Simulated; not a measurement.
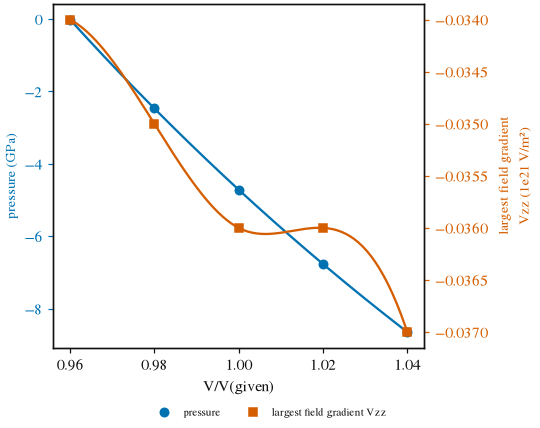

Computed with an electronic-structure code: periodic Kohn-Sham DFT of a crystal at fixed atoms, scaled to the stated factor times the given cell; pressure positive in compression. Level: PBE.

method frozen-core PAW; relativity scalar; k mesh 20×20×11; occupations Fermi–Dirac; smearing width 0.05 eV; wave cutoff 420 eV; PAW set soft_2.

Cell as given: a = 2.300 Å, b = 2.300 Å, c = 3.601 Å, α = 90.00°, β = 90.00°, γ = 120.00°; 2 atoms.

Pressure and largest field gradient Vzz against V/V(given) for Be, space group P6_3/mmc (No. 194).

V(given) is 8.24 Å³/atom.

The pressure falls from −0.014 GPa at V/V(given) 0.96 to −8.644 GPa at 1.04. The largest field gradient Vzz falls from −0.034 1e21 V/m² at V/V(given) 0.96 to −0.037 1e21 V/m² at 1.04.

Note: no gap: field gradients move with the k mesh; the volumes run don't bracket the minimum of the energy, so any equilibrium value is extrapolated; shape and atomic fractions are frozen while scaling, which makes layered, chain and framework solids too stiff.

One of the inputs:
```
crystal:
  lattice:
    - [2.2995019849, 0.0, 0.0]
    - [-1.1497509925, 1.991427135, 0.0]
    - [0.0, 0.0, 3.6009]
  atoms:
    - { symbol: Be, position: [0.3333333333, 0.6666666667, 0.25] }
    - { symbol: Be, position: [0.6666666667, 0.3333333333, 0.75] }
kpoints:
  mp_grid: { grid: [20, 20, 11] }
  band_path:
    path:
      - [0.0, 0.0, 0.0]
      - [0.5, 0.0, 0.0]
      - [0.3333333333, 0.3333333333, 0.0]
      - [0.0, 0.0, 0.0]
      - [0.0, 0.0, 0.5]
      - [0.5, 0.0, 0.5]
      - [0.3333333333, 0.3333333333, 0.5]
      - [0.0, 0.0, 0.5]
      - [0.5, 0.0, 0.5]
    npoints: 14
scf:
  occupations: { method: fermi_dirac, width: 0.05 }
hamiltonian:
  xc: pbe
  pseudopotentials: { kind: paw }
output:
  forces: true
  stress: true
  eigenvalues: true
  efg: { contact_densities: true }
  populations: true
  bader: true
  dos: { projected: true, de: 0.2, e_range: [-14, 8] }
  write_density: true
  write_potential: true
  elf: true
  volumetric_format: npy
```

Command:
```bash
dft run input.yaml --threads 1 --pin off --max-ram 2048MiB --backend cpu --events-out ev --progress --plain --runs-dir out
```

Timing: 5 timed runs behind this (inputs of 2 atoms) took 2.2 to 54 s of wall time each (median 2.9 s), on one thread of Arm Neoverse V1. The hosts were shared, and the program was a development build.
